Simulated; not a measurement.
## CuRhO₂: single-point calculation (part 1 of 2)

The run: single-point calculation of CuRhO₂ (R-3m, 8 atoms in the cell). Method and program: DFT PBE+U, scalar-relativistic, plane waves, PAW, Ueff = 5 eV on Rh atom 2 d; Ueff = 5 eV on Rh atom 6 d, spin-polarised.

The structure derives from an entry of the Crystallography Open Database. It belongs to a series of runs on one base structure; here: ferromagnetic start, free, symmetry kept, no search. Figures and captions count atoms from 1; the log counts them from 0 in places.

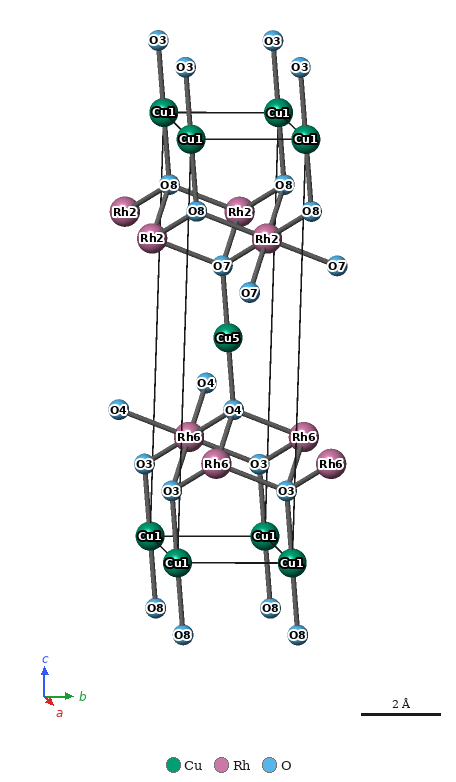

*The structure as given in the input (ball-and-stick view of the reduced cell, seen slightly off an axis; bonded neighbours outside the cell are drawn too; atoms are numbered from 1 in the order of the input). An atom can appear more than once, as a periodic image.*

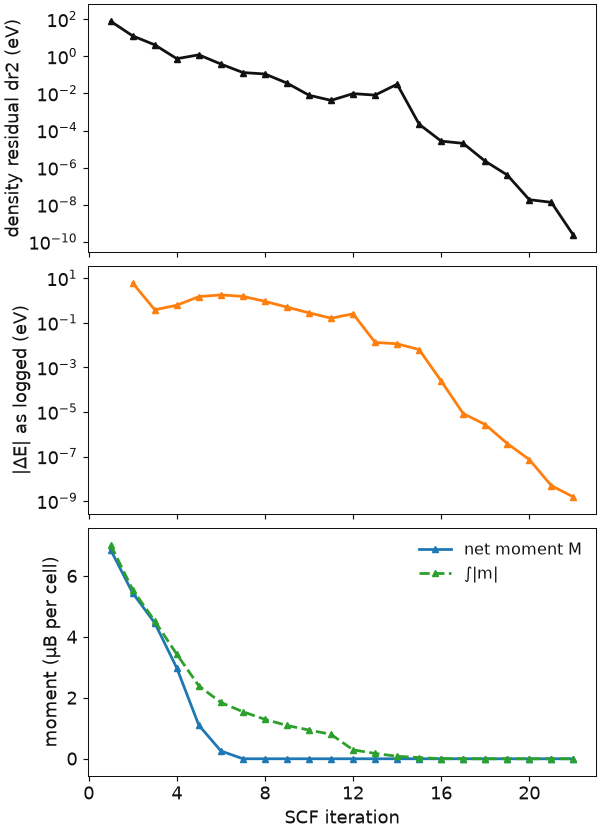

*Convergence of the self-consistent field: density residual dr2, size of the energy change and magnetic moment against the SCF iteration.*

The residual falls unevenly and jumps up by a factor of two or more 2 times on the way down. The net moment goes from 6.9 to 0.0 μB per cell, and ∫|m| falls to zero.

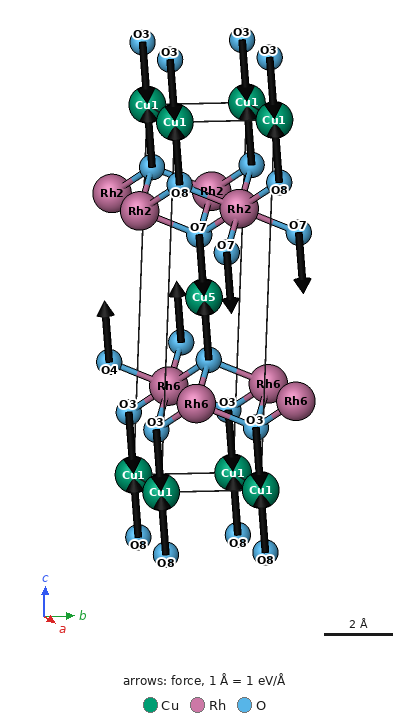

*Forces on the atoms as black arrows (ball-and-stick view of the reduced cell, seen slightly off an axis; bonded neighbours outside the cell are drawn too; atoms are numbered from 1 in the order of the input).*

The largest act on all 4 O atoms (1.89 eV/Å). The geometry is not a stationary point of this energy.

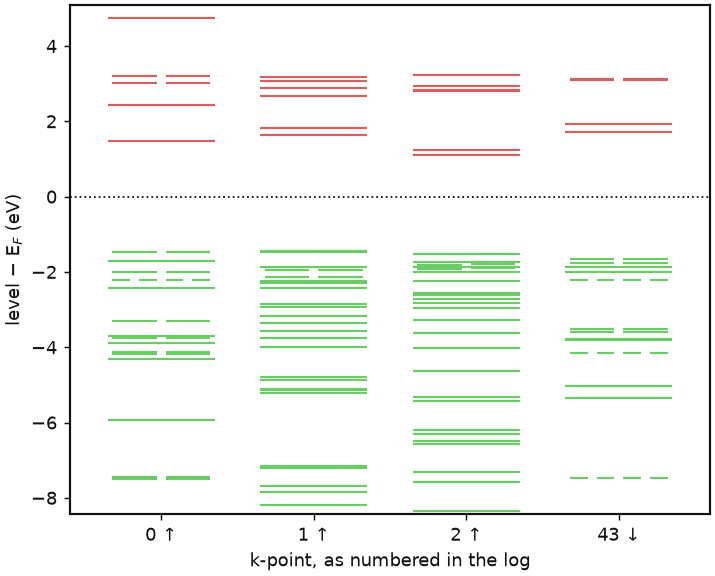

*Kohn–Sham levels near the Fermi level (dotted) at the few k-points that the log prints; levels within 0.02 eV of each other stand side by side.*

Among these points the highest filled and lowest empty levels are 2.54 eV apart; the gap on the full mesh, 1.53 eV, has an edge at a point that isn't printed.

These pictures come from the run below.

### Input file
```yaml
crystal:
  lattice:
    - [1.53750039, -0.88767627, 11.44333986]
    - [-1.53750039, -0.88767627, 11.44333986]
    - [0.0, -3.55070506, 11.44333986]
  atoms:
    - { symbol: Cu, position: [0.0, 0.0, 0.0] }
    - { symbol: Rh, position: [0.5, 0.5, 0.75], spin: 4.0 }
    - { symbol: O, position: [0.111, 0.111, 0.9445] }
    - { symbol: O, position: [0.889, 0.889, 0.5555] }
    - { symbol: Cu, position: [0.0, 0.0, 0.5] }
    - { symbol: Rh, position: [0.5, 0.5, 0.25], spin: 4.0 }
    - { symbol: O, position: [0.111, 0.111, 0.4445] }
    - { symbol: O, position: [0.889, 0.889, 0.0555] }
basis:
  ecutwfc: 420
  ecutrho_ratio: 4
kpoints:
  mp_grid: { grid: [7, 7, 7] }
hamiltonian:
  xc: pbe
  hubbard:
    sites: [{ site: 1, l: d, u_eff: 5.0 }, { site: 5, l: d, u_eff: 5.0 }]
scf:
  occupations: { method: gaussian, width: 0.05 }
  lower_state_search: "off"
  max_iter: 150
output:
  forces: true
  stress: true
  eigenvalues: true
  populations: true
  hubbard: { sites: [{ site: 1, l: d }, { site: 5, l: d }] }
magnetization:
  spin_polarized: true
```

Launch command:
```bash
dft run input.yaml --threads 4 --pin off --max-ram 6144MiB --backend cpu --events-out ev --progress --plain --runs-dir out
```

### Log
```
basis.fft_grid_basis auto: the FFT boxes are laid along the combinations [[1, 0, -1], [0, 1, -1], [1, 1, -1]] of the cell's own vectors, 3.075, 3.075 and 11.580 Å long. The dense box has 24×24×80 points. Along the cell's own vectors, as sized, it would have 80×80×81, 11.25 times as many. basis.fft_grid_basis: typed keeps the cell's own vectors: state it where this run's energies or levels are differenced outside the engine with another run's, or held beside a run that keeps those vectors.
Cu: projections on atomic orbitals take those of the free atom [Ne] 3s2 3p6 3d10 4s1, of charge +0.00 (hamiltonian.pseudopotentials.projection_atoms); the dataset's partial waves leave at most 2.0e-6 of an orbital's norm unspanned inside its sphere
Rh: projections on atomic orbitals take those of the free atom [Ar 3d10] 4s2 4p6 4d8 5s1, of charge +0.00 (hamiltonian.pseudopotentials.projection_atoms); the dataset's partial waves leave at most 8.9e-6 of an orbital's norm unspanned inside its sphere
O: projections on atomic orbitals take those of the free atom [He] 2s2 2p4, of charge +0.00 (hamiltonian.pseudopotentials.projection_atoms); the dataset's partial waves leave at most 1.9e-8 of an orbital's norm unspanned inside its sphere
Engine: dft, aarch64-unknown-linux-gnu
Pseudopotentials: kind: paw
Pseudopotential: Cu, paw, valence charge 19, recommended cutoff 420 eV (normal), Cu.paw
Pseudopotential: Rh, paw, valence charge 17, recommended cutoff 420 eV (normal), Rh.paw
Pseudopotential: O, paw, valence charge 6, recommended cutoff 420 eV (normal), O.paw
Functional definition: PBE
  parameter kappa = 0.804
  parameter beta = 0.06672455060314922
  exchange = pbe_x(kappa = kappa, mu = beta*pi^2/3)
  correlation = pbe_c(beta = beta)
Crystal: 8 atoms, lattice volume = 93.707 Å³
Basis set: ecut = 420 eV, 1833 PW (Γ), FFT grids on a1−a3, a2−a3, a1+a2−a3, exchange–correlation on 48×48×160 points (8 copies of the dense FFT grid, shifted against one another)
Bands: 63, of which v1, the nominal top of the filled ones, is band 48 counted from 1 (47 counted from 0)
Symmetry: 24 space group operations
Space group: R-3m (ITA 166), of the structure as read, at distance tolerance 4.5e-5 Å
Magnetic group: BNS 166.97 (UNI 1327), of the structure as read, at distance tolerance 4.5e-5 Å
k-points: 44 of 343
Non-local potential: Cu, projectors of the file, l = 0: 3, l = 1: 2, l = 2: 3, l = 3: 1
Non-local potential: Rh, projectors of the file, l = 0: 3, l = 1: 2, l = 2: 2, l = 3: 1
Non-local potential: O, projectors of the file, l = 0: 2, l = 1: 2, l = 2: 1
PAW form: soft (Blöchl's): semilocal exchange-correlation on the pseudo side does not see the compensation charge
PAW one-centre angular grid: Cu, 590 points (default); XC on 64 Gauss nodes
PAW one-centre angular grid: Rh, 590 points (default); XC on 64 Gauss nodes
PAW one-centre angular grid: O, 110 points (default); XC on 64 Gauss nodes
Initial density: superposition of atomic densities (chi_scale 0.1, normalization cell, long waves kept (reshape's long-wave potential 0.57 eV rms))
Starting moments: Σ|m| = 8 μB on 2 of 8 sites
Initial wavefunctions: pseudopotential atomic-orbital guess
Functional: x = pbe(κ = 0.804, μ = 0.2195149727645171), c = pbe(β = 0.06672455060314922)
```

Timing: the run behind this (8 atoms in its input) took 18 s of wall time on 4 threads of Arm Neoverse V2, with a peak memory of 0.8 GiB. The host was shared, and the program was a development build.
